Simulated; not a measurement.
# Al$_{2}$O$_{3}$: geometry relaxation (part 1 of 2)

- system: Al$_{2}$O$_{3}$ (20 atoms in the cell)
- method: DFT PBE, scalar-relativistic, plane waves, PAW, no spin polarisation

The structure derives from a Materials Project entry. Figures and captions count atoms from 1; the log counts them from 0 in places.

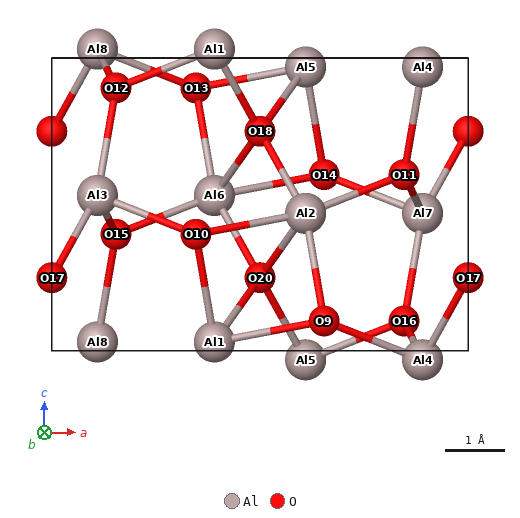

**Figure 1.** The input geometry (ball-and-stick view of the cell of the calculation, along the b axis; atoms are numbered from 1 in the order of the input). Near neighbours in the crystal (not all of them lie inside the picture): Al has 6 O at 1.89 to 2.05 Å; O has 4 Al at 1.89 to 2.05 Å.

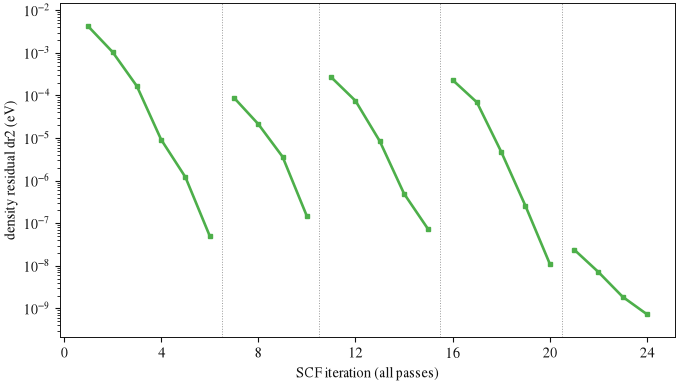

**Figure 2.** Convergence of the self-consistent field: density residual dr2 against the SCF iteration. The dotted lines part the SCF passes of the relaxation: geometry steps, rejected trials and re-solves on a re-selected basis. The 5 passes take 4 to 6 iterations each, 24 in all.

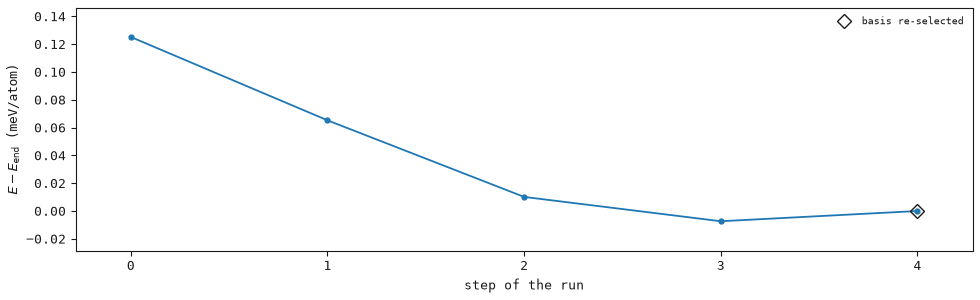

**Figure 3.** Progress of the relaxation, step by step (the first geometry is step 0 here and step 1 in the log). The largest moves relative to the cell, 0.006 Å, are those of 8 atoms (Al1, Al2, Al3, Al4 and others). Largest moves by element: Al 0.006 Å, O 0.004 Å. Among the contacts that change: Al1–O10 2.008 → 2.016 Å, Al1–O9 2.049 → 2.044 Å, Al1–O13 1.907 → 1.903 Å. The space group stays Pbcn (No. 60). The energy falls by 0.1 meV per atom in 3 geometry steps. The largest force component goes from 0.058 to 0.0026 eV/Å. The pressure goes from −6.53 to −6.37 GPa. A last SCF at the same geometry on a re-selected plane-wave basis shifts the energy by +0.0 meV per atom. (Atoms are counted from 1 in the order of the input.)

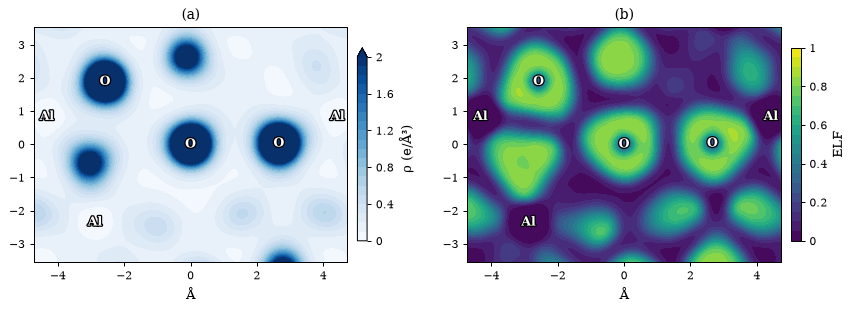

**Figure 4.** (a) valence charge density (pseudo); (b) electron localisation function on the (111) plane of the conventional cell. The section cuts through Al and O sites. Al–O (1.95 Å): the density is about 0.54 e/Å³ at the midpoint; the ELF is about 0.80 at the midpoint. Al–O (2.04 Å): ρ is about 0.45 e/Å³ halfway; the ELF is about 0.75 at the midpoint. Away from the nuclei the density in this plane falls to 0.07 e/Å³ at its lowest. The plotted fields are those of the smooth pseudo-waves, so they aren't physical inside the PAW spheres.

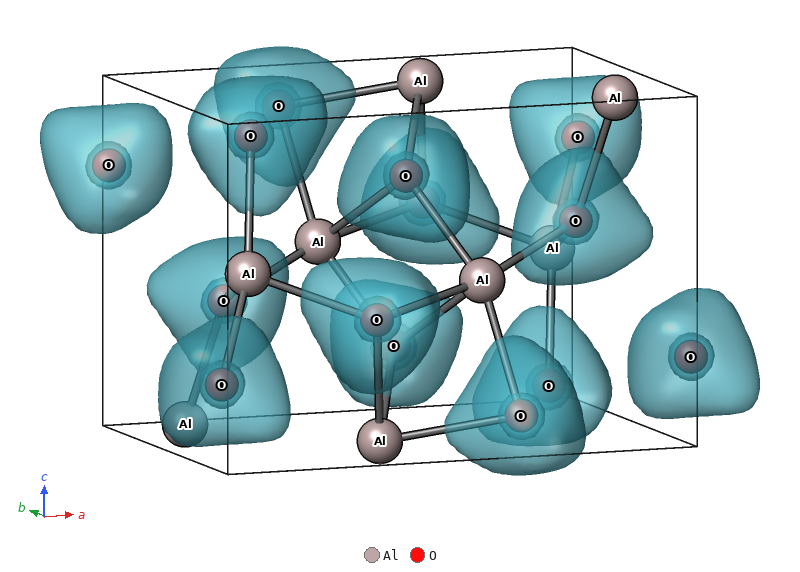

**Figure 5.** Isosurface of the ELF at 0.65 (cyan), seen slightly off an axis. Only the valence region is drawn (cores and ρ < 0.01 e/Å³ removed). Sticks mark near contacts. The outline is the cell set on symmetry axes. Profiles from the grid: Al–O (1.88 Å): the ELF is about 0.80 at the midpoint. Al–O (1.95 Å): the ELF is about 0.80 at the midpoint.

The input and output of the run follow.

The input:
```yaml
crystal:
  lattice:
    - [7.1615065014, 0.0, 0.0]
    - [0.0, 4.8955671846, 0.0]
    - [0.0, 0.0, 5.0367735334]
  atoms:
    - { symbol: Al, position: [0.3904511748, 0.2521508468, 0.030545706] }
    - { symbol: Al, position: [0.6095488252, 0.2521508468, 0.469454294] }
    - { symbol: Al, position: [0.1095488252, 0.2478491532, 0.530545706] }
    - { symbol: Al, position: [0.8904511748, 0.2478491532, 0.969454294] }
    - { symbol: Al, position: [0.6095488252, 0.7478491532, 0.969454294] }
    - { symbol: Al, position: [0.3904511748, 0.7478491532, 0.530545706] }
    - { symbol: Al, position: [0.8904511748, 0.7521508468, 0.469454294] }
    - { symbol: Al, position: [0.1095488252, 0.7521508468, 0.030545706] }
    - { symbol: O, position: [0.6539986656, 0.1069697581, 0.1019782641] }
    - { symbol: O, position: [0.3460013344, 0.1069697581, 0.3980217359] }
    - { symbol: O, position: [0.8460013344, 0.3930302419, 0.6019782641] }
    - { symbol: O, position: [0.1539986656, 0.3930302419, 0.8980217359] }
    - { symbol: O, position: [0.3460013344, 0.8930302419, 0.8980217359] }
    - { symbol: O, position: [0.6539986656, 0.8930302419, 0.6019782641] }
    - { symbol: O, position: [0.1539986656, 0.6069697581, 0.3980217359] }
    - { symbol: O, position: [0.8460013344, 0.6069697581, 0.1019782641] }
    - { symbol: O, position: [0.0, 0.0494463152, 0.25] }
    - { symbol: O, position: [0.5, 0.4505536848, 0.75] }
    - { symbol: O, position: [0.0, 0.9505536848, 0.75] }
    - { symbol: O, position: [0.5, 0.5494463152, 0.25] }
basis:
  ecutwfc: 420
kpoints:
  mp_grid: { grid: [4, 6, 6] }
hamiltonian:
  xc: pbe
scf:
  occupations: { method: gaussian, width: 0.02 }
output:
  forces: true
  stress: true
  eigenvalues: true
  write_density: true
  write_potential: true
  elf: true
  volumetric_format: npy
relax:
  adjacent_minimum: "off"
  f_tol: 0.01
  max_steps: 30
  cell: { stress_tol: 0.1, fix: [volume] }
```

Launch command:
```bash
dft run input.yaml --threads 4 --pin off --max-ram 10240MiB --backend cpu --events-out ev --progress --plain --runs-dir out
```

What the program printed:
```
Engine: dft, aarch64-unknown-linux-gnu
Pseudopotentials: kind: paw
Pseudopotential: Al, paw, valence charge 3, recommended cutoff 420 eV (normal), Al.paw
Pseudopotential: O, paw, valence charge 6, recommended cutoff 420 eV (normal), O.paw
Functional definition: PBE
  parameter kappa = 0.804
  parameter beta = 0.06672455060314922
  exchange = pbe_x(kappa = kappa, mu = beta*pi^2/3)
  correlation = pbe_c(beta = beta)
Crystal: 20 atoms, lattice volume = 176.587 Å³
Basis set: ecut = 420 eV, 3483 PW (Γ), exchange–correlation on 96×72×72 points (8 copies of the dense FFT grid, shifted against one another)
Bands: 68, of which v1, the nominal top of the filled ones, is band 48 counted from 1 (47 counted from 0)
Symmetry: 8 space group operations
Space group: Pbcn (ITA 60), of the structure as read, at distance tolerance 5.6e-5 Å
k-points: 48 of 144
Non-local potential: Al, projectors of the file, l = 0: 2, l = 1: 2, l = 2: 1
Non-local potential: O, projectors of the file, l = 0: 2, l = 1: 2, l = 2: 1
PAW form: soft (Blöchl's): semilocal exchange-correlation on the pseudo side does not see the compensation charge
PAW one-centre angular grid: Al, 110 points (default); XC on 64 Gauss nodes
PAW one-centre angular grid: O, 110 points (default); XC on 64 Gauss nodes
Initial density: superposition of atomic densities (neutral atoms: chi_scale 0, normalization atom), corrected by the library's trained network
Initial wavefunctions: pseudopotential atomic-orbital guess
Functional: x = pbe(κ = 0.804, μ = 0.2195149727645171), c = pbe(β = 0.06672455060314922)
SCF iter   1: F=—  HF=-11137.241828 eV  |F-HF|=—  |Δ(HF+E_count)|=         —  Δρ=2.01e-3  dr2=4.18e-3  ethr=1.77e-3  ⟨swp⟩=6.5  Hψ=14916  notcnv=0  defer=251
preconditioner: auto → Resta (q_TF=auto, 2.465 Å⁻¹)  ε∞=3.8  [insulator: Δε(μ)=4.959 eV  Ē_g=16.487 eV  σ=0.020 eV  W_gap=1.00  n_scr=36 (ndim 8)  ℏωp=27.4 eV  f_vac=0.000  D(μ)=0.00/eV (n_scr^D=0)  ε∞_Penn≈3.8]
SCF iter   2: F=—  HF=-11137.244141 eV  |F-HF|=—  |Δ(HF+E_count)|=   2.31e-3  Δρ=1.05e-3  dr2=1.05e-3  ethr=4.35e-6  ⟨swp⟩=2.0  Hψ=6368  notcnv=0  defer=645
SCF iter   3: F=—  HF=-11137.245378 eV  |F-HF|=—  |Δ(HF+E_count)|=   1.24e-3  Δρ=3.41e-4  dr2=1.66e-4  ethr=1.09e-6  ⟨swp⟩=2.6  Hψ=5224  notcnv=0  defer=645
SCF iter   4: F=—  HF=-11137.245436 eV  |F-HF|=—  |Δ(HF+E_count)|=   5.77e-5  Δρ=9.10e-5  dr2=9.21e-6  ethr=1.73e-7  ⟨swp⟩=2.1  Hψ=4408  notcnv=0  defer=645
SCF iter   5: F=—  HF=-11137.245566 eV  |F-HF|=—  |Δ(HF+E_count)|=   1.30e-4  Δρ=3.46e-5  dr2=1.21e-6  ethr=9.60e-9  ⟨swp⟩=2.1  Hψ=4533  notcnv=0  defer=645
SCF iter   6: F=-11137.245567 eV  HF=-11137.245567 eV  |F-HF|=2.69e-8  |Δ(HF+E_count)|=   1.12e-6  Δρ=6.58e-6  dr2=5.05e-8  ethr=1.04e-10  ⟨swp⟩=15.1  Hψ=25432  notcnv=0
SCF 1 converged in 6 iterations: F = -11137.245567 eV  dr2 = 5.05e-8
  greatest PAW one-centre occupation: 0.860 electrons in one spin orbital (limit 2), on the O atom at site 19 (counted from 0), in its partial waves of l = 0
relax step   1: F+E_penalty+E_count = -11137.24556709 eV  Δ(F+E_penalty+E_count) = +0.000e0 eV  max|allowed force component| = 5.846e-2 eV/Å  Δτ_max = 0.0000 Å  P = -6.534 GPa  Ω = 176.587 Å³  fix = [volume]  reactions: volume -6.534 GPa  (6 SCF iters, dr2 threshold 1.00e-7 eV, accepted)
Initial density: handed on by an earlier stage of this run
Initial wavefunctions: those handed on with the density
iter 1 solved again at ethr=9.25e-8 eV; its pass at ethr=3.10e-3 eV (dr2=8.88e-5 eV) is discarded
SCF iter   1: F=—  HF=-11137.246657 eV  |F-HF|=—  |Δ(HF+E_count)|=         —  Δρ=2.68e-4  dr2=8.84e-5  ethr=9.25e-8  ⟨swp⟩=2.9  Hψ=12459  notcnv=0
preconditioner: auto → Resta (q_TF=auto, 2.465 Å⁻¹)  ε∞=3.8  [insulator: Δε(μ)=4.977 eV  Ē_g=16.493 eV  σ=0.020 eV  W_gap=1.00  n_scr=36 (ndim 8)  ℏωp=27.4 eV  f_vac=0.000  D(μ)=0.00/eV (n_scr^D=0)  ε∞_Penn≈3.8]
SCF iter   2: F=—  HF=-11137.246769 eV  |F-HF|=—  |Δ(HF+E_count)|=   1.12e-4  Δρ=1.27e-4  dr2=2.13e-5  ethr=9.21e-8  ⟨swp⟩=2.6  Hψ=5202  notcnv=0
SCF iter   3: F=—  HF=-11137.246766 eV  |F-HF|=—  |Δ(HF+E_count)|=   2.99e-6  Δρ=5.35e-5  dr2=3.64e-6  ethr=2.22e-8  ⟨swp⟩=2.0  Hψ=4880  notcnv=0
SCF iter   4: F=-11137.246766 eV  HF=-11137.246766 eV  |F-HF|=1.12e-9  |Δ(HF+E_count)|=   5.03e-7  Δρ=1.12e-5  dr2=1.47e-7  ethr=2.60e-10  ⟨swp⟩=10.2  Hψ=23330  notcnv=0
SCF 2 converged in 4 iterations: F = -11137.246766 eV  dr2 = 1.47e-7
relax step   2: F+E_penalty+E_count = -11137.24676565 eV  Δ(F+E_penalty+E_count) = -1.199e-3 eV  max|allowed force component| = 3.653e-2 eV/Å  Δτ_max = 0.0022 Å  P = -6.485 GPa  Ω = 176.587 Å³  energy of the carried Pulay correction = +3.493e-15 eV  fix = [volume]  reactions: volume -6.485 GPa  (4 SCF iters, dr2 threshold 2.49e-7 eV, accepted)
iter 1 solved again at ethr=2.65e-7 eV; its pass at ethr=3.10e-3 eV (dr2=2.55e-4 eV) is discarded
SCF iter   1: F=—  HF=-11137.247819 eV  |F-HF|=—  |Δ(HF+E_count)|=         —  Δρ=3.98e-4  dr2=2.69e-4  ethr=2.65e-7  ⟨swp⟩=3.4  Hψ=11867  notcnv=0
preconditioner: auto → Resta (q_TF=auto, 2.465 Å⁻¹)  ε∞=3.8  [insulator: Δε(μ)=4.984 eV  Ē_g=16.496 eV  σ=0.020 eV  W_gap=1.00  n_scr=36 (ndim 8)  ℏωp=27.4 eV  f_vac=0.000  D(μ)=0.00/eV (n_scr^D=0)  ε∞_Penn≈3.8]
SCF iter   2: F=—  HF=-11137.247754 eV  |F-HF|=—  |Δ(HF+E_count)|=   6.50e-5  Δρ=2.01e-4  dr2=7.51e-5  ethr=2.65e-7  ⟨swp⟩=2.0  Hψ=4992  notcnv=0
SCF iter   3: F=—  HF=-11137.247870 eV  |F-HF|=—  |Δ(HF+E_count)|=   1.17e-4  Δρ=8.63e-5  dr2=8.49e-6  ethr=7.82e-8  ⟨swp⟩=2.0  Hψ=4935  notcnv=0
SCF iter   4: F=—  HF=-11137.247868 eV  |F-HF|=—  |Δ(HF+E_count)|=   1.76e-6  Δρ=1.81e-5  dr2=4.96e-7  ethr=8.85e-9  ⟨swp⟩=2.1  Hψ=5147  notcnv=0
SCF iter   5: F=-11137.247868 eV  HF=-11137.247868 eV  |F-HF|=4.14e-8  |Δ(HF+E_count)|=   3.59e-8  Δρ=7.58e-6  dr2=7.16e-8  ethr=8.69e-11  ⟨swp⟩=12.1  Hψ=21387  notcnv=0
SCF 3 converged in 5 iterations: F = -11137.247868 eV  dr2 = 7.16e-8
relax step   3: F+E_penalty+E_count = -11137.24786835 eV  Δ(F+E_penalty+E_count) = -1.103e-3 eV  max|allowed force component| = 1.178e-2 eV/Å  Δτ_max = 0.0029 Å  P = -6.404 GPa  Ω = 176.587 Å³  energy of the carried Pulay correction = +4.668e-14 eV  fix = [volume]  reactions: volume -6.404 GPa  (5 SCF iters, dr2 threshold 8.34e-8 eV, accepted)
iter 1 solved again at ethr=2.14e-7 eV; its pass at ethr=3.10e-3 eV (dr2=2.06e-4 eV) is discarded
SCF iter   1: F=—  HF=-11137.248139 eV  |F-HF|=—  |Δ(HF+E_count)|=         —  Δρ=3.86e-4  dr2=2.31e-4  ethr=2.14e-7  ⟨swp⟩=3.8  Hψ=12977  notcnv=0  defer=2
preconditioner: auto → Resta (q_TF=auto, 2.465 Å⁻¹)  ε∞=3.8  [insulator: Δε(μ)=4.987 eV  Ē_g=16.497 eV  σ=0.020 eV  W_gap=1.00  n_scr=36 (ndim 8)  ℏωp=27.4 eV  f_vac=0.000  D(μ)=0.00/eV (n_scr^D=0)  ε∞_Penn≈3.8]
SCF iter   2: F=—  HF=-11137.248091 eV  |F-HF|=—  |Δ(HF+E_count)|=   4.79e-5  Δρ=2.15e-4  dr2=6.91e-5  ethr=2.14e-7  ⟨swp⟩=1.0  Hψ=3264  notcnv=0
SCF iter   3: F=—  HF=-11137.248219 eV  |F-HF|=—  |Δ(HF+E_count)|=   1.28e-4  Δρ=6.15e-5  dr2=4.78e-6  ethr=7.19e-8  ⟨swp⟩=2.1  Hψ=4878  notcnv=0
SCF iter   4: F=—  HF=-11137.248218 eV  |F-HF|=—  |Δ(HF+E_count)|=   1.03e-6  Δρ=1.54e-5  dr2=2.55e-7  ethr=4.98e-9  ⟨swp⟩=2.1  Hψ=4911  notcnv=0
SCF iter   5: F=-11137.248218 eV  HF=-11137.248218 eV  |F-HF|=2.82e-9  |Δ(HF+E_count)|=   4.00e-8  Δρ=3.23e-6  dr2=1.12e-8  ethr=7.87e-11  ⟨swp⟩=11.3  Hψ=20142  notcnv=0
SCF 4 converged in 5 iterations: F = -11137.248218 eV  dr2 = 1.12e-8
relax step   4: F+E_penalty+E_count = -11137.24821822 eV  Δ(F+E_penalty+E_count) = -3.499e-4 eV  max|allowed force component| = 2.636e-3 eV/Å  Δτ_max = 0.0021 Å  P = -6.372 GPa  Ω = 176.587 Å³  energy of the carried Pulay correction = +7.622e-15 eV  fix = [volume]  reactions: volume -6.372 GPa  (5 SCF iters, dr2 threshold 7.55e-8 eV, accepted)
Initial wavefunctions: pseudopotential atomic-orbital guess (no wavefunctions were taken with the density)
iter 1 solved again at ethr=2.50e-8 eV; its pass at ethr=3.10e-3 eV (dr2=2.40e-5 eV) is discarded
SCF iter   1: F=—  HF=-11137.247919 eV  |F-HF|=—  |Δ(HF+E_count)|=         —  Δρ=7.26e-6  dr2=2.42e-8  ethr=2.50e-8  ⟨swp⟩=5.4  Hψ=25493  notcnv=0  defer=1
preconditioner: auto → Resta (q_TF=auto, 2.465 Å⁻¹)  ε∞=3.8  [insulator: Δε(μ)=4.986 eV  Ē_g=16.497 eV  σ=0.020 eV  W_gap=1.00  n_scr=36 (ndim 8)  ℏωp=27.4 eV  f_vac=0.000  D(μ)=0.00/eV (n_scr^D=0)  ε∞_Penn≈3.8]
SCF iter   2: F=—  HF=-11137.248071 eV  |F-HF|=—  |Δ(HF+E_count)|=   1.53e-4  Δρ=3.75e-6  dr2=7.19e-9  ethr=2.52e-11  ⟨swp⟩=3.2  Hψ=7221  notcnv=0
SCF iter   3: F=—  HF=-11137.248071 eV  |F-HF|=—  |Δ(HF+E_count)|=   9.67e-9  Δρ=1.85e-6  dr2=1.88e-9  ethr=7.49e-12  ⟨swp⟩=2.6  Hψ=5561  notcnv=0
SCF iter   4: F=-11137.248071 eV  HF=-11137.248071 eV  |F-HF|=1.82e-12  |Δ(HF+E_count)|=   3.30e-9  Δρ=9.18e-7  dr2=7.31e-10  ethr=1.00e-12  ⟨swp⟩=9.2  Hψ=16892  notcnv=0
SCF 5 converged in 4 iterations: F = -11137.248071 eV  dr2 = 7.31e-10
relax step   5: F+E_penalty+E_count = -11137.24807119 eV  Δ(F+E_penalty+E_count) = +1.470e-4 eV  max|allowed force component| = 2.616e-3 eV/Å  Δτ_max = 0.0000 Å  P = -6.373 GPa  Ω = 176.587 Å³  fix = [volume]  reactions: volume -6.373 GPa  stress off target by 2.76e-2 GPa on what of the cell is left free  SCF on the basis re-selected at this cell (its energy is not comparable with the rows above)  (4 SCF iters)
basis re-selected at this cell: Δ(F+E_penalty+E_count) = +1.470e-4 eV, ΔP = -0.001 GPa vs the last step (what re-selecting the basis moved, of the pressure what is left beyond the Pulay correction that the steps carried, after the strain that the cell walked since its last selection, with what the two solves' SCF thresholds leave and, on support functions, any second-order correction that the steps lacked; it is no measure of the basis error at this ecutwfc). This SCF's stress stands 2.76e-2 GPa from its target on what of the cell is left free (relax.cell.stress_tol is 1.00e-1 GPa) and its largest allowed force component is 2.62e-3 eV/Å (relax.f_tol is 1.00e-2 eV/Å): within both
SCF converged after 4 iterations
Free energy (F): -11137.248071 eV
Harris-Foulkes:  -11137.248071 eV  (|F-HF|=1.82e-12)
Internal energy: -11137.248071 eV  (E = F + TS)
E sigma→0 (E₀):  -11137.248071 eV
Fermi energy:    10.001414 eV
```

Cost: the PBE fixed-volume relaxation behind this (20 atoms in its input) took 49 s of wall time on 4 threads of Arm Neoverse V2. The host was shared with other jobs. The program was a development build.
